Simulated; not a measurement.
FeN (space group P6_3/mmc, No. 194): the input geometry of an electronic-structure calculation (not necessarily at equilibrium).

```
N Fe
1.0
     2.75700    0.00000    0.00000
    -1.37850    2.38763    0.00000
     0.00000    0.00000    4.42800
N Fe
2 2
Direct
  0.33333 0.66667 0.25000
  0.66667 0.33333 0.75000
  0.00000 0.00000 0.00000
  0.00000 0.00000 0.50000
```

Bonds are taken as Fe–Fe below 2.5 Å and Fe–N below 2.2 Å; no other contact counts. Simplification: prune 0- and 1-connected atoms, fold 2-connected ones into links.

Derive the underlying net.

The result is a binodal (6,8)-connected, three-periodic net: N is a 6-connected node; Fe is an 8-connected node, in the ratio 1:1. It is a single net, without interpenetration.

| node | links | point symbol | coordination sequence |
| --- | --- | --- | --- |
| N | 6 | 3^3.4^6.5^6 | 6 24 56 96 152 216 |
| Fe | 8 | 3^6.4^12.5^6.6^4 | 8 26 56 98 152 218 |

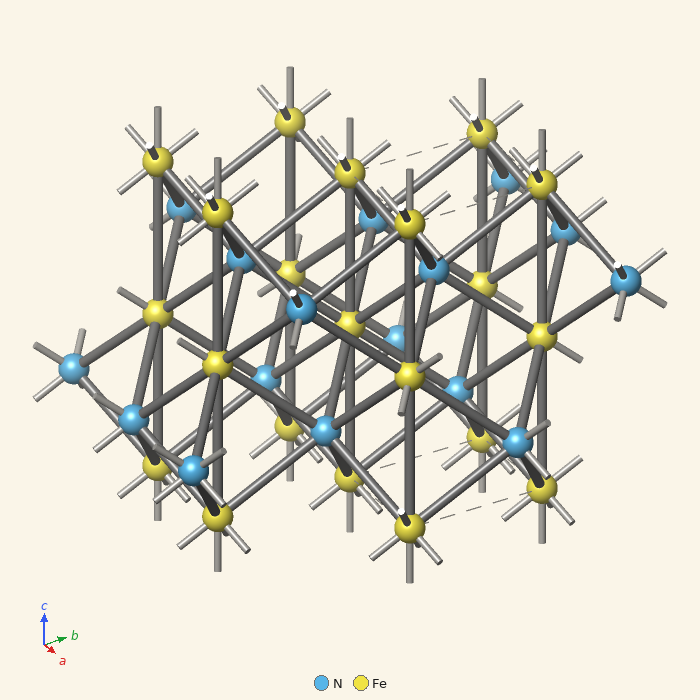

Nodes are coloured by topological kind. Short stubs are edges that leave the cut-out.

Run time: the calculation behind this (4 atoms in its input) took 18 s of wall time on 2 threads (processor not recorded). The program was a development build.
